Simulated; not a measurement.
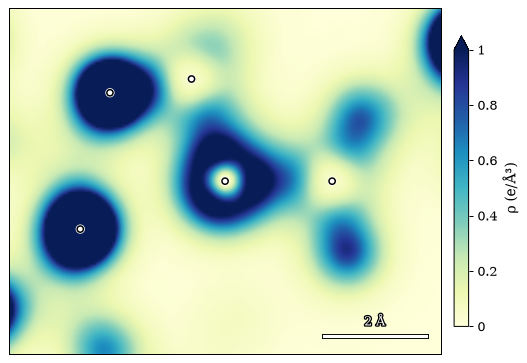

A point defect in SiO2, in a 48-site supercell (relaxed): valence pseudo-density, on a plane through the defect site (centre) and two of its neighbours; periodic copies of the defect may show near the edges. Circles mark nuclei.

Host space group Ima2; k mesh 1×2×1, Gaussian smearing of 0.05 eV; spin-polarised. The whole host distorts in the relaxation (its database cell isn't a minimum at this level), so more than the defect changes. Periodic copies of the defect are only 8.0 Å apart, so its states may overlap. The defect started at one place with small seeded moments; other sites and spin states weren't tried.

Computed with DFT PBE, scalar-relativistic, plane waves, PAW.

Question: Which defect is it: an oxygen vacancy, S on an oxygen site or interstitial Li?

Answer: S on an oxygen site: the site holds an atom whose density differs from that of its host twins. Counted by group, the number of valence electrons is unchanged (the map also holds any semicore shells that the PAW files keep).

Run times: 3.7 min (neutral defect) and 7.9 s (perfect supercell), on 4 threads of AMD EPYC 7R43 64-Core Processor (Zen 3), with other jobs on the host.
